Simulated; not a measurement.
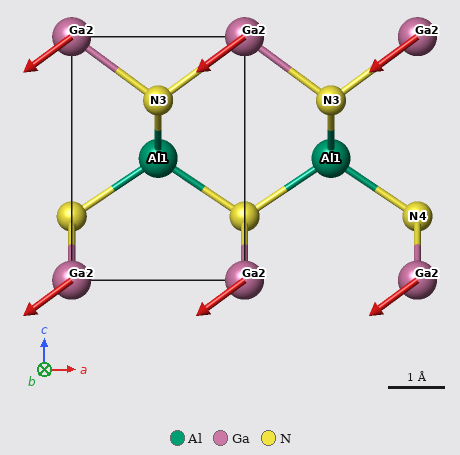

A scan of solid AlGaN2 (P-4m2): the whole Ga sublattice is shifted rigidly, towards the nearest copy of atom 3 (N) at 1.951 Å, all else fixed. The picture shows the reference cell. The red arrows give the direction of positive displacement. A ball-and-stick model of the cell of the calculation, repeated 2 × 2 × 1 with one cell outlined, seen along the b axis.

Computed with DFT r2SCAN, scalar-relativistic, plane waves, PAW. (plane-wave cutoff 500 eV; k-point mesh 8 × 8 × 6; occupations gaussian; smearing width 0.05 eV; no spin polarisation). Energies (free energies at the smearing named) are counted from the cell as listed in its source, which wasn't relaxed.

```xyz
4
Lattice="3.1409 0.0000 0.0000 0.0000 3.1409 0.0000 0.0000 0.0000 4.4238" Properties=species:S:1:pos:R:3 pbc="T T T"
Al    1.5704    1.5704    2.2119
Ga    0.0000    0.0000    0.0000
N     1.5704    0.0000    3.2660
N     0.0000    1.5704    1.1579
```

> Give the energy at each point (the displacement: −0.200, −0.150, −0.100, −0.050, 0.000, 0.050, 0.100, 0.150, 0.175, 0.200 Å).

| displacement (Å) | ΔE (meV/cell) |
| --- | --- |
| −0.200 | 265 |
| −0.150 | 157 |
| −0.100 | 74 |
| −0.050 | 20 |
| 0.000 | 0 |
| 0.050 | 22 |
| 0.100 | 94 |
| 0.150 | 226 |
| 0.175 | 318 |
| 0.200 | 430 |

Of the computed points the lowest is at the displacement 0.00 Å, 0 meV/cell. At the ends of the scan the energy is 265 meV/cell (−0.20 Å) and 430 meV/cell (0.20 Å). A fit over the points gives a curvature at zero of about 17 eV/Å² per cell. The well is lopsided: at ±0.200 Å the energy is 1.6 times higher on the positive side. At the highest point the shortest interatomic distance is 1.75 Å, against 1.89 Å in the reference. The distortion takes the space group from P-4m2 to Pm.

The computed profile:

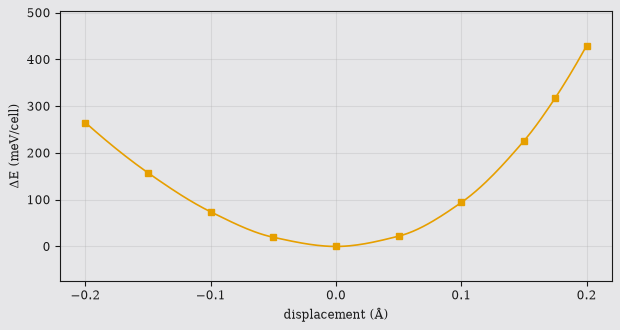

Timing: 10 of the runs behind this (r2SCAN single point; inputs of 4 atoms) took 4.9 to 41 s of wall time each (median 34 s), on one thread of Intel Xeon 6975P-C (Granite Rapids) or Intel Xeon at 2.5 GHz (Skylake/Cascade Lake). Launch command: `dft run input.yaml --threads 1 --pin off --max-ram 2560MiB --backend cpu --events-out ev --progress --plain --runs-dir out`. The hosts were shared with other jobs. The program was a development build.
